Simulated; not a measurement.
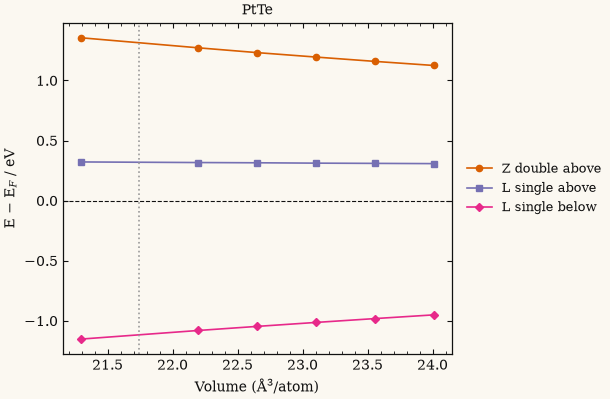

Levels at named k points against volume, from the Fermi level of each run. Each is named by its point, its degeneracy (spin aside) and its side of the Fermi level at the middle volume, where it is the nearest level on that side. One run is left out (dotted line).

System: PtTe, space group R-3m (No. 166), 4 atoms in the primitive cell. The cell is scaled at fixed shape and fractional positions; at the middle volume, a = 3.963 Å, c = 19.983 Å (hexagonal axes). Level of theory: LDA, built-in PAW, no spin polarisation, no spin-orbit coupling, 8×8×8 k mesh, 420 eV cutoff, Fermi-Dirac smearing of 0.05 eV.

| volume | Z double above (eV) | L single above (eV) | L single below (eV) |
| --- | --- | --- | --- |
| 21.29 Å³/atom | 1.36 | 0.32 | −1.15 |
| 22.20 Å³/atom | 1.27 | 0.32 | −1.08 |
| 22.65 Å³/atom | 1.23 | 0.32 | −1.05 |
| 23.10 Å³/atom | 1.20 | 0.31 | −1.01 |
| 23.56 Å³/atom | 1.16 | 0.31 | −0.98 |
| 24.01 Å³/atom | 1.12 | 0.31 | −0.95 |

Question: Estimate the levels at 21.75 Å³/atom.

Answer: Fits against the logarithm of the volume give +1.31 eV for Z double above, +0.32 eV for L single above and −1.12 eV for L single below. The run gives +1.31, +0.32 and −1.12 eV; the largest miss is under 0.01 eV.

Question: Does any of these levels cross the Fermi level?

Answer: No: each stays on its side over the whole range; the nearest approach is 0.31 eV.

Spin-orbit coupling is left out, which matters for Pt and Te. The PAW data sets were made with another functional. The Fermi level is that of this mesh and smearing. The pressure runs from 6 to −9 GPa along the series.

Wall-clock times with 4 atoms in the input: LDA single point (6 runs), 4.7 to 6.8 s each on 2 threads of Arm Neoverse V2; LDA band structure, 22 s on one thread of Intel Xeon at 2.3 GHz. Launch command of the longest: `dft run input.yaml --threads 1 --pin off --max-ram 3584MiB --backend cpu --events-out ev --progress --plain --runs-dir out`. The times give a sense of scale, and aren't a controlled comparison. The hosts were shared with other jobs. The program was a development build.
